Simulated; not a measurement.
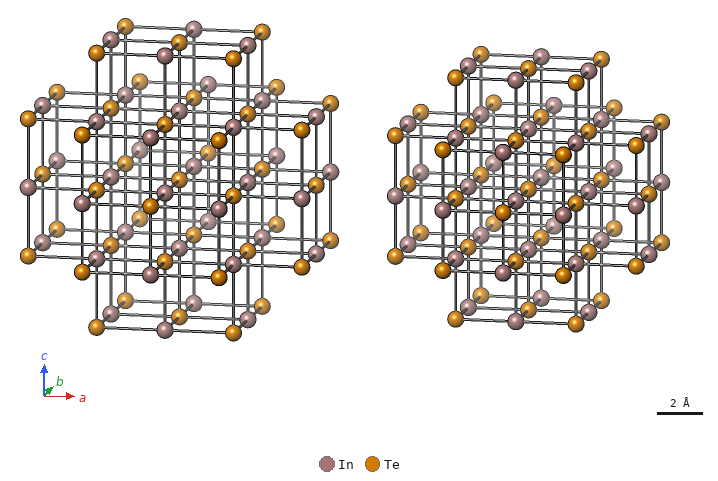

Two geometries of a crystal of InTe (a generated structure, set up in Fm-3m) (coarse preliminary run), drawn at one scale. One is the start of a relaxation, the other its converged end. A ball-and-stick model of the conventional cell (4 times the calculation's cell), seen slightly off an axis. Lengths and directions refer to the drawn axes.

Theory: DFT PBE, scalar-relativistic, plane waves, PAW. Settings: plane-wave cutoff 420 eV; k-point mesh 6 × 6 × 6; occupations gaussian; smearing width 0.1 eV; no spin polarisation; cell and atoms relaxed; force threshold 0.05 eV/Å; at most 60 steps.

> Which of the two is the end point?

The left one is the relaxed one. Case: Y → In on all its sites, cell and atoms relaxed. Over 5 accepted moves (7 points after the start) the energy falls by 832 meV per atom. All forces vanish by symmetry, so only the cell relaxes. Pressure: 39.12 GPa at the start and 0.20 GPa at the end. The SCF was repeated twice at an unchanged geometry on a basis and grid sized afresh for the cell, which shifted the energy by 9.5 meV per atom at most. The atoms keep their places relative to the cell (all moves are under 0.005 Å). The volume changes by +46.7 %, with a = b = c 5.533 → 6.286 Å (+13.6 %). Among the contacts that change: In–Te 2.767 → 3.143 Å. The space group stays Fm-3m (No. 225).

Cost: the PBE cell relaxation behind this (2 atoms in its input) needed 16 s (wall time) on one thread (processor not recorded). The program was a development build.
